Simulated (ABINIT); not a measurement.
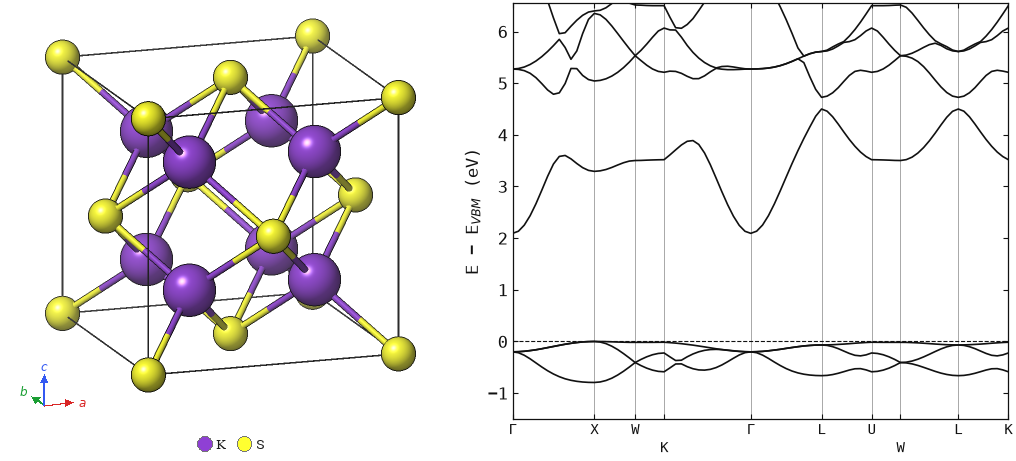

Band structure, beside the structure. Energies are counted from the top of the valence band. The path runs straight from each named point to the next.

Structure: antifluorite-type K₂S, space group Fm-3m (No. 225), 3 atoms in the primitive cell; cubic a = 7.414 Å.

Method: LDA, JTH PAW LDA v2.0, no spin polarisation, no spin-orbit coupling, 6×6×6 k mesh, 544 eV cutoff (ABINIT 10.8.3 (patched build)).

Q: What does the band structure say about the gap?

A: A semiconductor. The gap along this path is 2.09 eV and indirect, from the valence-band top at X to the conduction-band bottom at Γ; the smallest direct gap is 2.29 eV, at Γ. At K the top valence band lies only 0.01 eV lower.

Q: How much do the top valence band and the lowest conduction band disperse along the path?

A: The top valence band spans 0.2 eV and the lowest conduction band 2.4 eV; the flat valence band points to heavy, poorly mobile holes.

Q: What are the direct gaps at W, K and U?

A: The direct gaps are 3.52 eV at W, 3.53 eV at K and 3.53 eV at U.

Q: How many bands meet at the valence-band top?

A: Two bands meet at the valence-band top at X: it is doubly degenerate (spin aside).

LDA, GGA and most meta-GGA functionals understate gaps. The cell is a database's computed one.

Cost: the LDA band structure behind this (3 atoms in its input) took 38 s of wall time on 4 MPI ranks of Arm Neoverse V2. The command was `mpirun --bind-to none -np 4 abinit run.abi > log 2>&1`. The host was shared, so the time is rough.
